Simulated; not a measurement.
## A series of single points on HfB$_{2}$

System: HfB$_{2}$ (P6/mmm, 3 atoms in the cell).
Method: Kohn-Sham DFT of a periodic cell, PBEsol, all-electron LAPW, scalar-relativistic, no spin polarisation.

The 5 runs differ only in the geometry, by a strain of the cell at fixed fractional positions. Against run 3, the strain is εxx = η and εyy = η. The structure derives from an entry of the Crystallography Open Database.

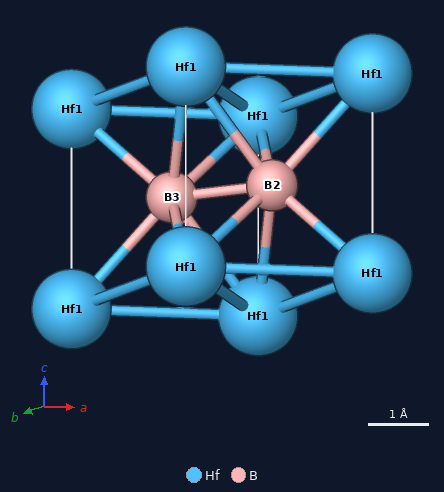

Figure 1. The structure of run 3 (ball-and-stick view of the cell of the calculation, seen at an oblique angle; atoms are numbered from 1 in the order of the input).

### Input of run 3
```yaml
crystal:
  lattice:
    - [3.14, 0.0, 0.0]
    - [-1.57, 2.7193197679, 0.0]
    - [0.0, 0.0, 3.48]
  atoms:
    - { symbol: Hf, position: [0.0, 0.0, 0.0] }
    - { symbol: B, position: [0.6666666667, 0.3333333333, 0.5] }
    - { symbol: B, position: [0.3333333333, 0.6666666667, 0.5] }
kpoints:
  mp_grid: { grid: [10, 10, 8] }
  band_path:
    path:
      - [0.0, 0.0, 0.0]
      - [0.5, 0.0, 0.0]
      - [0.3333333333, 0.3333333333, 0.0]
      - [0.0, 0.0, 0.0]
      - [0.0, 0.0, 0.5]
      - [0.5, 0.0, 0.5]
      - [0.3333333333, 0.3333333333, 0.5]
      - [0.0, 0.0, 0.5]
    npoints: 6
scf:
  occupations: { method: fermi_dirac, width: 0.05 }
hamiltonian:
  xc: pbesol
  pseudopotentials: { kind: all_electron, lapw: { basis_error: 0.002 } }
output:
  forces: true
  stress: true
  eigenvalues: true
```

Command:
```bash
dft run input.yaml --threads 2 --pin off --max-ram 8192MiB --backend cpu --events-out ev --progress --plain --runs-dir out
```

Lattice vectors (Å) and fractional positions of run 3:
```
   3.140000    0.000000    0.000000
  -1.570000    2.719320    0.000000
   0.000000    0.000000    3.480000
Hf  0.000000  0.000000  0.000000
B   0.666667  0.333333  0.500000
B   0.333333  0.666667  0.500000
```

Run 4 differs from it as follows:
```diff
-    - [3.14, 0.0, 0.0]
-    - [-1.57, 2.7193197679, 0.0]
+    - [3.2028, 0.0, 0.0]
+    - [-1.6014, 2.7737061633, 0.0]
```

### Results, with one run withheld

```tsv
run	strain parameter η (%)	free energy per atom, from the lowest run given (meV)	pressure (GPa)
1	−4.0000	51.61	20.30
2	−2.0000	7.18	6.94
3	0.0000	0.00	−4.26
4	2.0000	?	?
5	4.0000	78.99	−21.35
```

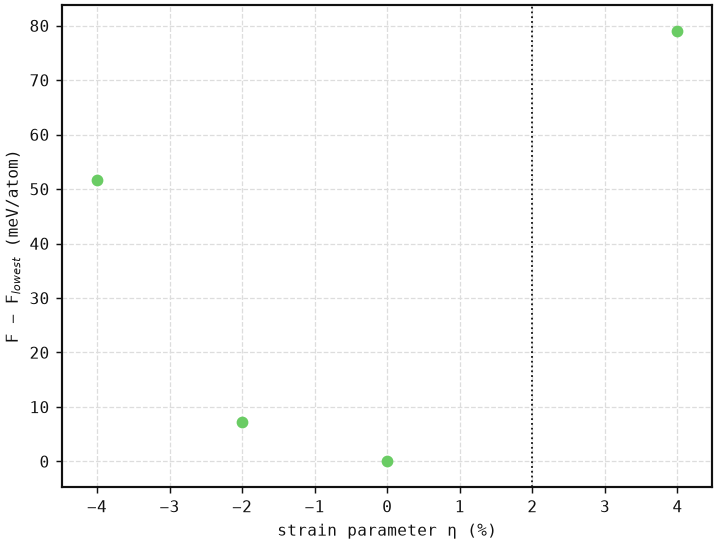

Figure 2. Free energy per atom of the runs given; the dotted line marks run 4.

Fit the runs given and predict run 4.

A quadratic polynomial in the coordinate, fitted to the 4 runs given, misses them by at most 1.34 meV per atom. With x = η + 0.5000, it reads F = −1.7233 − 0.62739 x + 4.1335 x² (meV per atom). At run 4 it gives 22.54 meV per atom, and the run itself gives 25.39. The fit has its minimum at η = −0.4241 %.

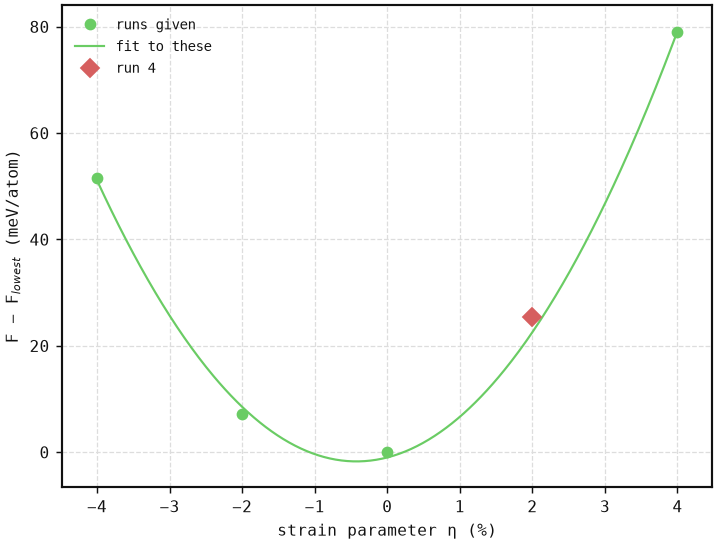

Figure 3. The fit and the withheld run.

### Output, shortened to warnings, some set-up lines, iterations and results (run 4)
```
Basis set: ecut = 250.62374751637415 eV, 279 PW (Γ), exchange–correlation at level 2
Symmetry: 24 space group operations
k-points: 70 of 800
Initial density: superposition of atomic densities (chi_scale 0.1, normalization cell, long waves kept (reshape's long-wave potential 0.00 eV rms))
[...]
SCF iter   1: F=—  HF=-411477.179754 eV  |F-HF|=—  |Δ(HF+E_count)|=         —  Δρ=6.90e-2  dr2=2.82e0  ethr=6.12e-3  ⟨swp⟩=2.0  Hψ=12524  notcnv=0
SCF iter   2: F=—  HF=-411476.145061 eV  |F-HF|=—  |Δ(HF+E_count)|=    1.03e0  Δρ=2.62e-2  dr2=3.87e-1  ethr=6.12e-3  ⟨swp⟩=3.0  Hψ=5823  notcnv=0
SCF iter   3: F=—  HF=-411476.050242 eV  |F-HF|=—  |Δ(HF+E_count)|=   9.48e-2  Δρ=1.45e-2  dr2=1.20e-1  ethr=8.41e-4  ⟨swp⟩=2.0  Hψ=5943  notcnv=0
SCF iter   4: F=—  HF=-411475.988170 eV  |F-HF|=—  |Δ(HF+E_count)|=         —  Δρ=6.64e-3  dr2=2.12e-2  ethr=2.61e-4  ⟨swp⟩=2.2  Hψ=5947  notcnv=0
SCF iter   5: F=—  HF=-411475.984853 eV  |F-HF|=—  |Δ(HF+E_count)|=   3.32e-3  Δρ=1.64e-3  dr2=1.26e-3  ethr=2.75e-6  ⟨swp⟩=2.0  Hψ=9616  notcnv=0
SCF iter   6: F=—  HF=-411475.984794 eV  |F-HF|=—  |Δ(HF+E_count)|=   5.87e-5  Δρ=4.46e-4  dr2=8.22e-5  ethr=2.74e-6  ⟨swp⟩=2.0  Hψ=5606  notcnv=0
SCF iter   7: F=—  HF=-411475.984792 eV  |F-HF|=—  |Δ(HF+E_count)|=   1.77e-6  Δρ=5.62e-5  dr2=9.30e-7  ethr=1.79e-7  ⟨swp⟩=2.0  Hψ=5606  notcnv=0
SCF iter   8: F=-411475.984792 eV  HF=-411475.984792 eV  |F-HF|=2.56e-8  |Δ(HF+E_count)|=   9.05e-8  Δρ=1.30e-5  dr2=5.36e-8  ethr=2.02e-9  ⟨swp⟩=2.0  Hψ=5606  notcnv=0
SCF 1 converged in 8 iterations: F = -411475.984792 eV  dr2 = 5.36e-8
NSCF: frozen V_eff on 43 k-points
SCF converged after 8 iterations
Free energy (F): -411475.984792 eV
Harris-Foulkes:  -411475.984792 eV  (|F-HF|=2.56e-8)
Internal energy: -411475.981658 eV  (E = F + TS)
E sigma→0 (E₀):  -411475.983225 eV
Entropy (-TS):   -0.003134 eV (-1.045 meV/atom)
Fermi energy:    19.864307 eV
--- Per-component energies (eV) ---
  E_band       = -2311.889209
  E_kinetic    = 457635.542558
  E_xc         = -8507.521913
  E_electrostatic = -860604.002303  (all electrons and nuclei)
  E_smearing   = -0.003134  (= −TS)
  E_closure    = 0.000000  (closes the sum)
  E_atoms      = -411450.748255  (free atoms, spherical and without spin; not in F)
  Σ components = -411475.984792   (vs F -411475.984792, Δ=0.00e0)
  Basis errors (estimates in eV, not in F): energy 8.7e-4 per atom: plane waves 7.8e-4 (4.1e-4 summed), levels above the bands 2.0e-44, relativity 2.8e-8, radial functions 8.5e-5, core shells 2.7e-6; eigenvalues (radial functions only) 6.2e-6; not estimated: angular momenta, meshes, grids; target …
--- Forces (eV/Å), atoms counted from 1 ---
  atom   1  Hf    -0.00000000     0.00000000     0.00000000
  atom   2  B      0.00000000     0.00000000     0.00000000
  atom   3  B      0.00000000    -0.00000000     0.00000000
  max |Σ_I F_I| component: 2.78e-17 eV/Å
--- Stress (GPa, compression-positive) ---
      -15.941843       0.000000       0.000000
        0.000000     -15.941843       0.000000
        0.000000       0.000000      -8.945161
  P = ⅓ Tr σ = -13.6096 GPa (-136.096 kbar)
```

Notes: Spin–orbit coupling is left out, which matters for Hf.

Timing: 5 timed runs behind this (PBEsol band structure; inputs of 3 atoms) took 4.3 to 4.9 s of wall time each (median 4.5 s), on 2 threads of AMD EPYC 9R45 (Zen 5). The hosts were shared, so the times are rough. The program was a development build.
